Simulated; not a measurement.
Cell and atoms:

```
CELL_PARAMETERS angstrom
6.28106 0.00000 0.00000
0.00000 6.28106 0.00000
0.00000 0.00000 6.28106
ATOMIC_POSITIONS crystal
Ga 0.25000 0.75000 0.75000
Ga 0.25000 0.25000 0.75000
Au 0.00000 0.00000 0.00000
Ga 0.25000 0.25000 0.25000
Ga 0.25000 0.75000 0.25000
Au 0.00000 0.50000 0.50000
Ga 0.75000 0.75000 0.25000
Ga 0.75000 0.25000 0.25000
Au 0.50000 0.00000 0.50000
Ga 0.75000 0.25000 0.75000
Ga 0.75000 0.75000 0.75000
Au 0.50000 0.50000 0.00000
```

**Characterise the structure given above.**

Formula: Ga₂Au. Its lattice is face-centred cubic, its space group Fm-3m (No. 225). Among the common structure types it is fluorite (CaF₂ type). The cell has 12 atoms, namely 8 Ga, 4 Au. Ga is linked to four Au in a tetrahedral arrangement at 2.72 Å. Au is coordinated by eight Ga in a cubic arrangement at 2.72 Å. The bonds build a three-dimensional framework.

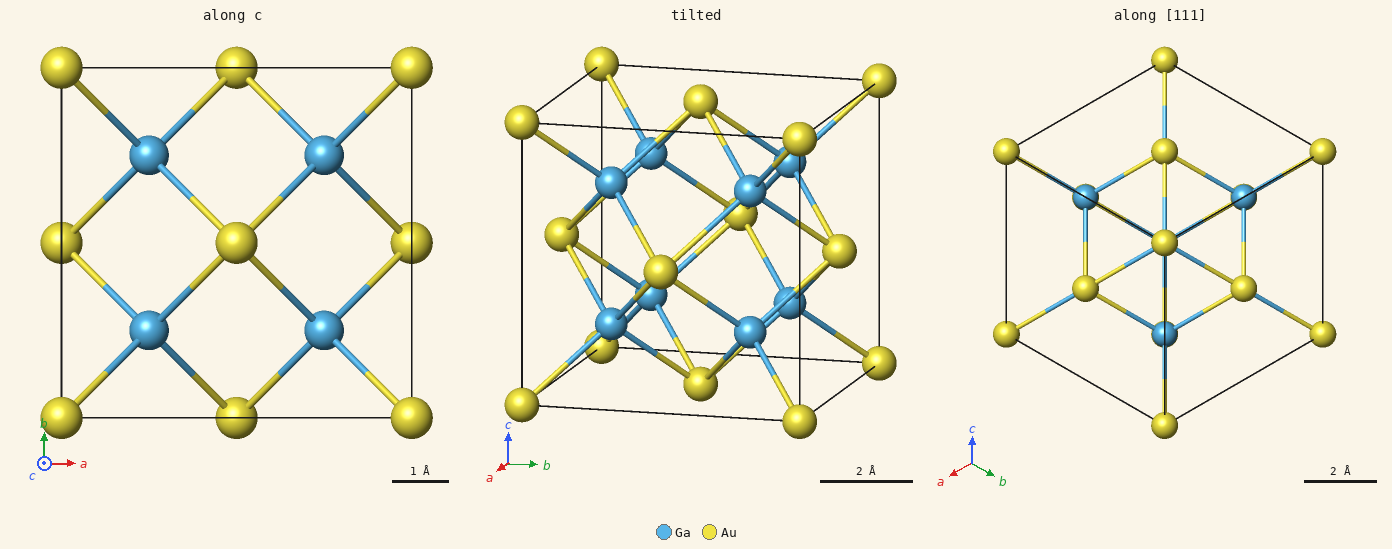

Structure drawing (ball-and-stick), viewed along the c axis, slightly off an axis and along [111]. The conventional unit cell is drawn as a box. Colours: gallium blue, gold yellow.

The model was built from a structure listed in the Materials Project. It was relaxed with DFT PBE, scalar-relativistic, plane waves, PAW under a constraint or pressure on the cell, so some stress remains.

Timing: the run behind this (3 atoms in its input) took 13 s of wall time on one thread (processor not recorded). The program was a development build.
